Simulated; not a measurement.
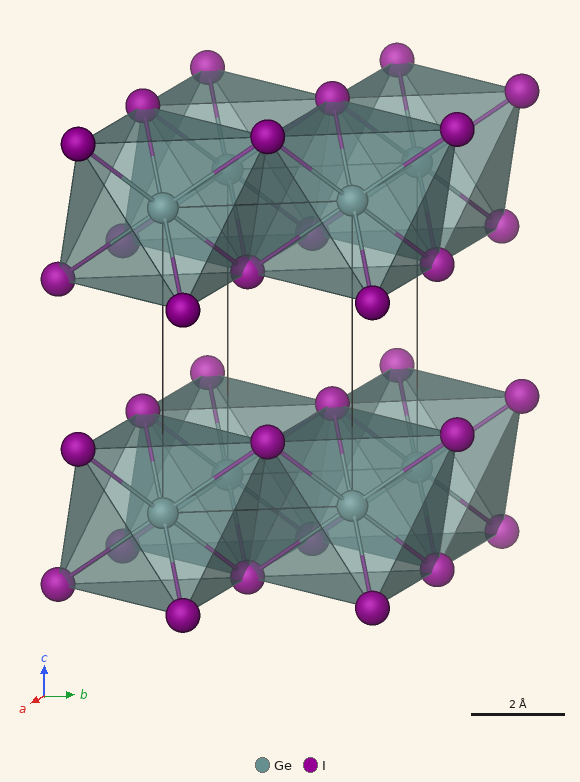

Fig. 1: The input geometry (polyhedral view of the cell of the calculation, seen slightly off an axis; polyhedra are completed across the faces of the cell).

# Run report: GeI₂, single-point calculation

The run: single-point calculation of GeI₂ (P-3m1, 3 atoms in the cell). Method and program: DFT PBEsol, spin-orbit coupling, plane waves, PAW.

The structure derives from an entry of the Crystallography Open Database. The run did not end well. It belongs to a series of runs on one base structure; here: states of the whole zone by energy, transport at constant relaxation time.

### Input file
```yaml
crystal:
  lattice:
    - [4.1499645464, 0.0, 0.0]
    - [-2.0749822732, 3.593974722, 0.0]
    - [0.0, 0.0, 6.7248199698]
  atoms:
    - { symbol: Ge, position: [0.0, 0.0, 0.0] }
    - { symbol: I, position: [0.3333333333, 0.6666666667, 0.259106935] }
    - { symbol: I, position: [0.6666666667, 0.3333333333, 0.740893065] }
basis:
  ecutwfc: 420
  ecutrho_ratio: 4
kpoints:
  mp_grid: { grid: [8, 8, 4] }
hamiltonian:
  xc: pbesol
scf:
  occupations: { method: gaussian, width: 0.05 }
output:
  forces: true
  stress: true
  eigenvalues: true
  populations: true
  states_by_energy: { minimum_broadening: 0.05 }
magnetization:
  noncollinear: true
  spin_orbit: true
```

Launch command:
```bash
dft run input.yaml --threads 4 --pin off --max-ram 9216MiB --backend cpu --events-out ev --progress --plain --runs-dir out
```

### Output
```
Engine: dft, aarch64-unknown-linux-gnu
Pseudopotentials: kind: paw_fr
Pseudopotential: Ge, paw_fr, valence charge 14, recommended cutoff 420 eV (normal), Ge.paw#standard-fr
Pseudopotential: I, paw_fr, valence charge 17, recommended cutoff 420 eV (normal), I.paw#standard-fr
Functional definition: PBEsol
  exchange = pbesol_x
  correlation = pbesol_c
non-collinear run that drives no moment, with spin-orbit: no starting moment large enough to seed its density (crystal.atoms[].spin), no starting occupations that ask for one, no magnetisation constraint and no magnetic field, so the semilocal B_xc is pinned to zero
Crystal: 3 atoms, lattice volume = 100.300 Å³
Basis set: ecut = 420 eV, 1949 PW (Γ), exchange–correlation on 60×60×90 points (8 copies of the dense FFT grid, shifted against one another)
Bands: 58, of which v1, the nominal top of the filled ones, is band 48 counted from 1 (47 counted from 0)
Symmetry: 12 space group operations + 12 with time reversal
Magnetic group: BNS 164.86 (UNI 1316), of the structure as read, at distance tolerance 4.6e-5 Å
k-points: 35 of 256
Projection manifold: j_resolved (fully-relativistic pseudo-atomic orbitals)
Non-local potential: Ge, projectors of the file, l = 0: 2, l = 1: 4, l = 2: 6, l = 3: 2
Non-local potential: I, projectors of the file, l = 0: 2, l = 1: 4, l = 2: 4, l = 3: 4
PAW form: soft (Blöchl's): semilocal exchange-correlation on the pseudo side does not see the compensation charge
PAW frozen core: Ge, regenerated for the run's functional, and the local potential with it (the file was generated under x = pbe(κ = 0.804, μ = 0.2195149727645171), c = pbe(β = 0.06672455060314922))
PAW frozen core: I, regenerated for the run's functional, and the local potential with it (the file was generated under x = pbe(κ = 0.804, μ = 0.2195149727645171), c = pbe(β = 0.06672455060314922))
PAW one-centre angular grid: Ge, 590 points (default); XC on 64 Gauss nodes
PAW one-centre angular grid: I, 590 points (default); XC on 64 Gauss nodes
Initial density: superposition of atomic densities (chi_scale 0.1, normalization cell, long waves kept (reshape's long-wave potential 0.16 eV rms))
Initial wavefunctions: pseudopotential atomic-orbital guess
Functional: x = pbesol(κ = 0.804, μ = 0.12345679012345678), c = pbesol(β = 0.046)
SCF iter   1: F=—  HF=-19126.169848 eV  |F-HF|=—  |Δ(HF+E_count)|=         —  Δρ=3.45e-2  dr2=4.36e0  dr2_m=0.00e0 (ungated)  ethr=3.10e-3  |M|=0.00e0 ∫|m|=0.00e0 μB  |m|>n=0.0e0 m-floor=0.0e0 τ_xc=0.0e0  β_m=0.30  ⟨swp⟩=11.3  Hψ=5880  notcnv=0
preconditioner: auto → Resta (q_TF=auto, 2.413 Å⁻¹)  ε∞=3.9  [insulator: Δε(μ)=0.993 eV  Ē_g=9.191 eV  σ=0.050 eV  W_gap=1.00  n_scr=22 (ndim 8)  ℏωp=15.7 eV  f_vac=0.046  D(μ)=0.00/eV (n_scr^D=0)  ε∞_Penn≈3.9]
spin=Noncollinear: Resta preconditioning applied to the charge; magnetization (m_x, m_y, m_z) channels mix plain (no charge-response kernel on spin).
SCF iter   2: F=—  HF=-19125.367200 eV  |F-HF|=—  |Δ(HF+E_count)|=   8.03e-1  Δρ=1.83e-2  dr2=1.09e0  dr2_m=0.00e0 (ungated)  ethr=3.10e-3  |M|=0.00e0 ∫|m|=0.00e0 μB  |m|>n=0.0e0 m-floor=0.0e0 τ_xc=0.0e0  β_m=0.44  ⟨swp⟩=3.4  Hψ=1631  notcnv=0  defer=118
SCF iter   3: F=—  HF=-19125.113980 eV  |F-HF|=—  |Δ(HF+E_count)|=   2.53e-1  Δρ=5.08e-3  dr2=2.24e-2  dr2_m=0.00e0 (ungated)  ethr=2.27e-3  |M|=0.00e0 ∫|m|=0.00e0 μB  |m|>n=0.0e0 m-floor=0.0e0 τ_xc=0.0e0  β_m=0.55  ⟨swp⟩=3.0  Hψ=1351  notcnv=0  defer=118
SCF iter   4: F=—  HF=-19125.113055 eV  |F-HF|=—  |Δ(HF+E_count)|=   9.25e-4  Δρ=1.79e-3  dr2=3.38e-3  dr2_m=0.00e0 (ungated)  ethr=4.66e-5  |M|=0.00e0 ∫|m|=0.00e0 μB  |m|>n=0.0e0 m-floor=0.0e0 τ_xc=0.0e0  β_m=0.67  ⟨swp⟩=2.1  Hψ=1786  notcnv=0  defer=116
SCF iter   5: F=—  HF=-19125.113656 eV  |F-HF|=—  |Δ(HF+E_count)|=   6.01e-4  Δρ=4.07e-4  dr2=2.08e-4  dr2_m=0.00e0 (ungated)  ethr=7.04e-6  |M|=0.00e0 ∫|m|=0.00e0 μB  |m|>n=0.0e0 m-floor=0.0e0 τ_xc=0.0e0  β_m=0.80  ⟨swp⟩=2.0  Hψ=1427  notcnv=0  defer=116
SCF iter   6: F=—  HF=-19125.113758 eV  |F-HF|=—  |Δ(HF+E_count)|=   1.02e-4  Δρ=1.17e-4  dr2=1.75e-5  dr2_m=0.00e0 (ungated)  ethr=4.32e-7  |M|=0.00e0 ∫|m|=0.00e0 μB  |m|>n=0.0e0 m-floor=0.0e0 τ_xc=0.0e0  β_m=0.90  ⟨swp⟩=2.0  Hψ=1382  notcnv=0  defer=116
SCF iter   7: F=—  HF=-19125.113725 eV  |F-HF|=—  |Δ(HF+E_count)|=   3.33e-5  Δρ=3.29e-5  dr2=1.87e-6  dr2_m=0.00e0 (ungated)  ethr=3.65e-8  |M|=0.00e0 ∫|m|=0.00e0 μB  |m|>n=0.0e0 m-floor=0.0e0 τ_xc=0.0e0  β_m=0.95  ⟨swp⟩=2.0  Hψ=1452  notcnv=0  defer=116
SCF iter   8: F=—  HF=-19125.113728 eV  |F-HF|=—  |Δ(HF+E_count)|=   3.74e-6  Δρ=8.52e-6  dr2=1.13e-7  dr2_m=0.00e0 (ungated)  ethr=3.89e-9  |M|=0.00e0 ∫|m|=0.00e0 μB  |m|>n=0.0e0 m-floor=0.0e0 τ_xc=0.0e0  β_m=0.97  ⟨swp⟩=2.0  Hψ=1447  notcnv=0  defer=116
SCF iter   9: F=-19125.113729 eV  HF=-19125.113728 eV  |F-HF|=9.98e-9  |Δ(HF+E_count)|=   2.42e-7  Δρ=2.75e-6  dr2=1.13e-8  dr2_m=0.00e0 (ungated)  ethr=2.08e-10  |M|=0.00e0 ∫|m|=0.00e0 μB  |m|>n=0.0e0 m-floor=0.0e0 τ_xc=0.0e0  ⟨swp⟩=14.1  Hψ=4874  notcnv=0
SCF 1 converged in 9 iterations: F = -19125.113729 eV  dr2 = 1.13e-8
  greatest PAW one-centre occupation: 0.999 electrons in one spin orbital (limit 2), on the I atom at site 2 (counted from 0), in its partial waves of l = 2
```

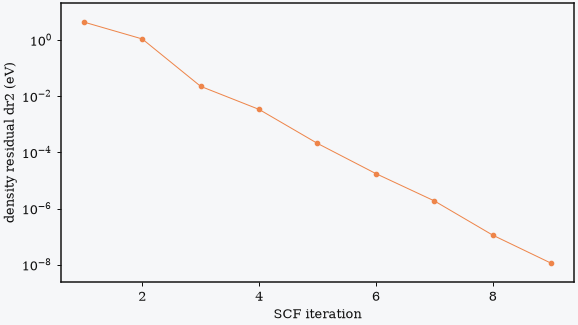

Fig. 2: Convergence of the self-consistent field: density residual dr2 against the SCF iteration. The run ended after 9 iterations.

```
NSCF: frozen V_eff on 8 k-points
```

### Outcome

```csv
quantity,value
outcome,stopped at the time limit
space group (tolerance 0.01 Å),P-3m1 (164)
hardware,"4 threads of Arm Neoverse V1, 112 GiB of memory available, shared host"
wall time,24 min (CPU time 84 min)
peak memory,3.7 GiB
```

The run was cut off by its time limit, so the output is incomplete.
